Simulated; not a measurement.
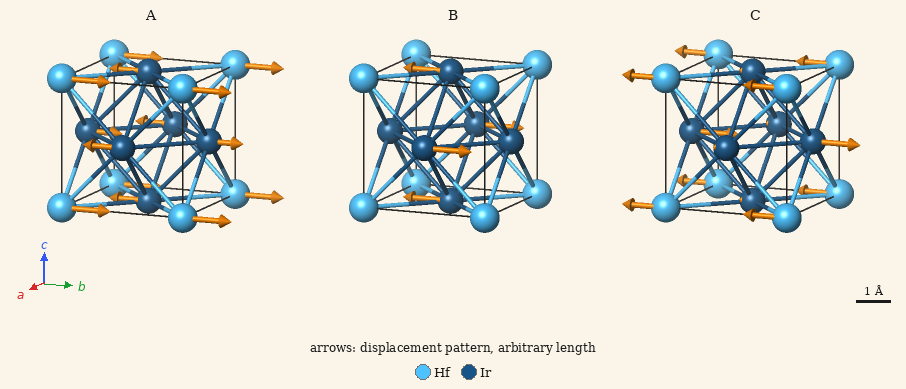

Modes of a crystal of HfIr₃ at 0.98 times its rest volume, space group Pm-3m (No. 221), at the zone centre (one member of each degenerate set). The orange arrows are the displacements of the atoms (eigenvector over the root of the mass), of arbitrary overall length and sign. Style: ball-and-stick. Shown: the cell of the calculation, slightly off an axis.

Method: DFT PBEsol, scalar-relativistic, plane waves, PAW.

The frequencies depend somewhat on the k-mesh and the smearing.

### Which are infrared-active and which Raman-active?

A is T₁u, infrared-active by symmetry (189 cm⁻¹). B is T₂u, silent by symmetry (neither infrared- nor Raman-active) (149 cm⁻¹). C is T₁u, infrared-active by symmetry (141 cm⁻¹). The crystal has a centre of inversion, so no mode is both. In a metal the free carriers screen the infrared response.

Timing: a run of the PBEsol phonon calculation behind this took 15 min of wall time on one thread of Arm Neoverse V1, with a peak memory of 2.1 GiB. The host was shared with other jobs. The program was a development build.
